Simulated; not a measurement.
**Mending a single-point calculation on SnO**

System: SnO (P1, 4 atoms in the cell).
Method of run 1: DFT, PBE, dispersion d3bj, plane waves, PAW, Ueff = 4 eV on Sn f.

The structure derives from an entry of the Crystallography Open Database. Text and figures count atoms from 1; the logs count them from 0 in places.

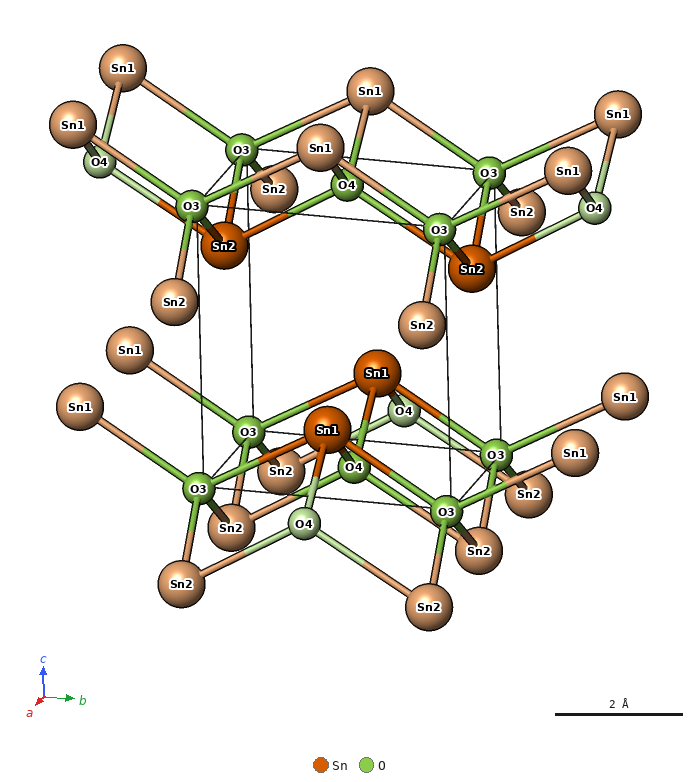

The input geometry (ball-and-stick view of the cell of the calculation, seen slightly off an axis; neighbours outside the cell are drawn fainter; atoms are numbered from 1 in the order of the input). Near neighbours in the crystal (not all of them lie inside the picture): Sn has 4 O at 2.15 to 2.41 Å; O has 4 Sn at 2.15 to 2.41 Å.

**The input, run 1**
```yaml
crystal:
  lattice:
    - [3.9373434005, 0.0756316201, 0.2246863061]
    - [0.0756316201, 4.0322793183, -0.0650878781]
    - [0.2857924714, -0.0827893157, 4.74022939]
  atoms:
    - { symbol: Sn, position: [-0.0001382239, 0.5071395602, 0.2427322025] }
    - { symbol: Sn, position: [0.5043327888, 0.0051769754, 0.7557039242] }
    - { symbol: O, position: [-0.0059716157, -0.0205107258, -0.0095716777] }
    - { symbol: O, position: [0.5017770508, 0.5081941902, 0.011135551] }
basis:
  ecutwfc: 420
kpoints:
  mp_grid: { grid: [12, 12, 10] }
hamiltonian:
  xc: pbe
  dispersion: d3bj
  hubbard: { sites: [{ species: Sn, l: f, u_eff: 4.0 }] }
scf:
  occupations: { method: gaussian, width: 0.15 }
  max_iter: 100
output:
  forces: true
  eigenvalues: true
  stress: true
```

Launched with:
```bash
dft run input.yaml --threads 2 --pin off --max-ram 5120MiB --backend cpu --events-out ev --progress --plain --runs-dir out
```

Hardware: 2 threads of AMD EPYC (Zen 5), 176 GiB of memory available, shared host.

**Output (run 1)**
```
Error: inconsistent input (hamiltonian.hubbard.sites[].l, hamiltonian.hubbard.sites[].shell): the file of Sn doesn't list 4f, and it can't be added: PBE doesn't bind the shell 4f of the free atom, whose level lies at +1.05 eV. Type an atom or ion with it (hamiltonian.pseudopotentials.projection_atoms), take another file or name another shell
```

> Diagnose this run and give a change of the input that cures it.

A setting was made wrong on purpose: a U on a shell that isn't there (`hamiltonian.hubbard`). The program refused the input: “inconsistent input (hamiltonian.hubbard.sites[].l, hamiltonian.hubbard.sites[].shell): the file of Sn doesn't list 4f, and it can't be added: PBE doesn't bind the shell 4f of the free atom, whose level lies at +1.05 eV …”

A run of the same system that converges differs from this input as follows (lines with − go, lines with + come):
```diff
-  hubbard: { sites: [{ species: Sn, l: f, u_eff: 4.0 }] }
-  max_iter: 100
```

**Output, shortened to warnings, some set-up lines, iterations and results (run 2)**
```
Basis set: ecut = 420 eV, 1471 PW (Γ), exchange–correlation on 54×54×64 points (8 copies of the dense FFT grid, shifted against one another)
Symmetry: 1 space group operations
k-points: 724 of 1440 (time reversal used)
Initial density: superposition of atomic densities (neutral atoms: chi_scale 0, normalization atom), corrected by the library's trained network
[...]
SCF iter   1: F=—  HF=-13183.983221 eV  |F-HF|=—  |Δ(HF+E_count)|=         —  Δρ=1.71e-3  dr2=1.27e-3  ethr=1.77e-3  ⟨swp⟩=5.8  Hψ=79277  notcnv=0
SCF iter   2: F=—  HF=-13183.982226 eV  |F-HF|=—  |Δ(HF+E_count)|=   9.95e-4  Δρ=9.11e-4  dr2=4.53e-4  ethr=3.19e-6  ⟨swp⟩=2.0  Hψ=37660  notcnv=0
SCF iter   3: F=—  HF=-13183.982497 eV  |F-HF|=—  |Δ(HF+E_count)|=   2.71e-4  Δρ=4.98e-4  dr2=1.30e-4  ethr=1.13e-6  ⟨swp⟩=2.0  Hψ=23188  notcnv=0
SCF iter   4: F=—  HF=-13183.982595 eV  |F-HF|=—  |Δ(HF+E_count)|=   9.77e-5  Δρ=1.28e-4  dr2=9.59e-6  ethr=3.25e-7  ⟨swp⟩=2.0  Hψ=23168  notcnv=0
SCF iter   5: F=—  HF=-13183.982624 eV  |F-HF|=—  |Δ(HF+E_count)|=   2.86e-5  Δρ=5.29e-5  dr2=2.01e-6  ethr=2.40e-8  ⟨swp⟩=2.0  Hψ=31856  notcnv=0
SCF iter   6: F=—  HF=-13183.982625 eV  |F-HF|=—  |Δ(HF+E_count)|=   1.46e-6  Δρ=2.95e-5  dr2=6.00e-7  ethr=5.03e-9  ⟨swp⟩=3.0  Hψ=31928  notcnv=0
SCF iter   7: F=—  HF=-13183.982625 eV  |F-HF|=—  |Δ(HF+E_count)|=   3.00e-8  Δρ=1.42e-5  dr2=1.28e-7  ethr=1.50e-9  ⟨swp⟩=2.0  Hψ=24583  notcnv=0
SCF iter   8: F=-13183.982625 eV  HF=-13183.982625 eV  |F-HF|=2.18e-9  |Δ(HF+E_count)|=   8.47e-9  Δρ=4.04e-6  dr2=1.01e-8  ethr=2.50e-10  ⟨swp⟩=5.1  Hψ=59533  notcnv=0
SCF 1 converged in 8 iterations: F = -13183.982625 eV  dr2 = 1.01e-8
SCF converged after 8 iterations
Free energy (F): -13183.982625 eV
Harris-Foulkes:  -13183.982625 eV  (|F-HF|=2.18e-9)
Internal energy: -13183.982527 eV  (E = F + TS)
E sigma→0 (E₀):  -13183.982576 eV
Entropy (-TS):   -0.000098 eV (-0.024 meV/atom)
Fermi energy:    8.857812 eV
--- Per-component energies (eV) ---
  E_band       = -216.020048
  E_kinetic    = 719.070640
  E_local      = -2695.341113  (includes V_loc(G=0)·N_el)
  E_nonlocal   = 31.477157
  E_hartree    = 1443.469541
  E_xc         = -911.947421
  E_vxc        = -379.072073  (∫ρ·V_xc dr)
  E_paw        = -8587.019225  (= ΣΔE_a)
  E_vpaw       = -779.099071  (= ΣTr[D̂ρ^β])
  E_aug_tail   = 0.004752  (compensation charges beyond the density's cutoff)
  E_ewald      = -3182.817733
  E_disp       = -0.879127  (pairwise vdW)
  E_smearing   = -0.000098  (= −TS)
  E_closure    = 0.000000  (closes the sum)
  Σ components = -13183.982625   (vs F -13183.982625, Δ=0.00e0)
--- Forces (eV/Å), atoms counted from 1 ---
  atom   1  Sn    -0.57394187     0.10166805    -0.38250979
  atom   2  Sn     0.43740721    -0.16719554     0.53989493
  atom   3  O     -0.04135798     0.40929547     0.32039712
  atom   4  O      0.17788927    -0.34376576    -0.47777708
  max |Σ_I F_I| component: 5.18e-6 eV/Å
--- Stress (GPa, compression-positive) ---
       -3.914914      -2.664525      -4.510136
       -2.664525      -7.436781       1.283959
       -4.510137       1.283960      -2.230161
  P = ⅓ Tr σ = -4.5273 GPa (-45.273 kbar)
```

**The two runs side by side**

| quantity | run 1 | run 2 |
| --- | --- | --- |
| outcome | refused | converged |
| free energy per atom (eV) | – | −3295.9957 |
| gap on the mesh (eV) | – | 0.45 |
| pressure (GPa) | – | −4.53 |
| volume per atom (Å³) | – | 18.74 |
| largest force (eV/Å) | – | 0.715 |
| SCF iterations | – | 8 |
| irreducible k-points | – | 724 |
| plane waves at Γ | – | 1471 |
